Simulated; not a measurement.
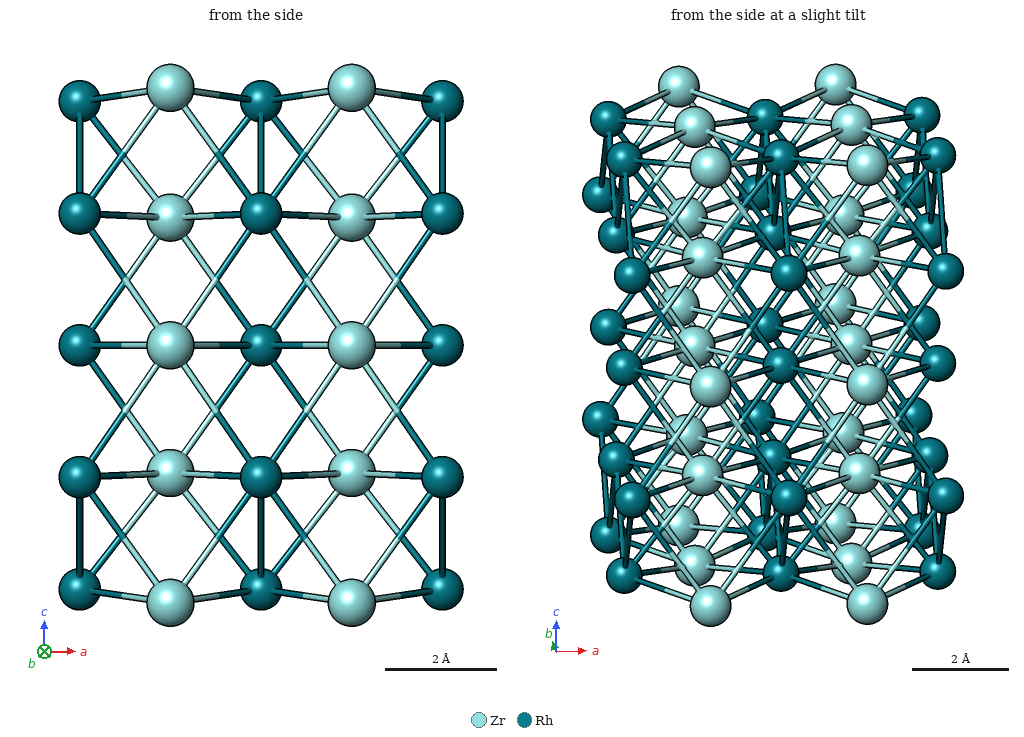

A ball-and-stick picture of a periodic slab, seen from the side and from the side at a slight tilt. The surface normal points up in side views; the vacuum is left out. 2×2 cells are drawn in the plane, with atoms at the edges repeated.

The cell holds 5 Zr, 5 Rh. The slab was cut from bulk ZrRh (Pm-3m).

### Which atoms form the outer planes?

The top face ends in Rh and Zr, the bottom face in Rh and Zr. The two faces are alike.

### Give the thickness from the bottom atom to the top atom.

About 9 Å from the lowest to the highest atom.

### Count the planes and say what each contains, starting at the top.

Five planes: ZrRh / ZrRh / ZrRh / ZrRh / ZrRh.

### What facet is shown?

(1 1 0).

Results below were computed with DFT PBE, scalar-relativistic, plane waves, PAW; the settings were 420 eV cutoff, an 11×8×1 k-point grid, Gaussian smearing of 0.1 eV, no spin polarisation.

### Estimate the work function for the two faces.

3.83 eV on both faces.

Its origin is a structure based on an entry of the Crystallography Open Database, from which, or from its relaxed cell, a slab was cut. The atoms were relaxed in a fixed cell with the program, DFT PBE, scalar-relativistic, plane waves, PAW.

The PBE relaxation behind this (10 atoms in its input) needed 5 min (wall time) on one thread (processor not recorded). The program was a development build.
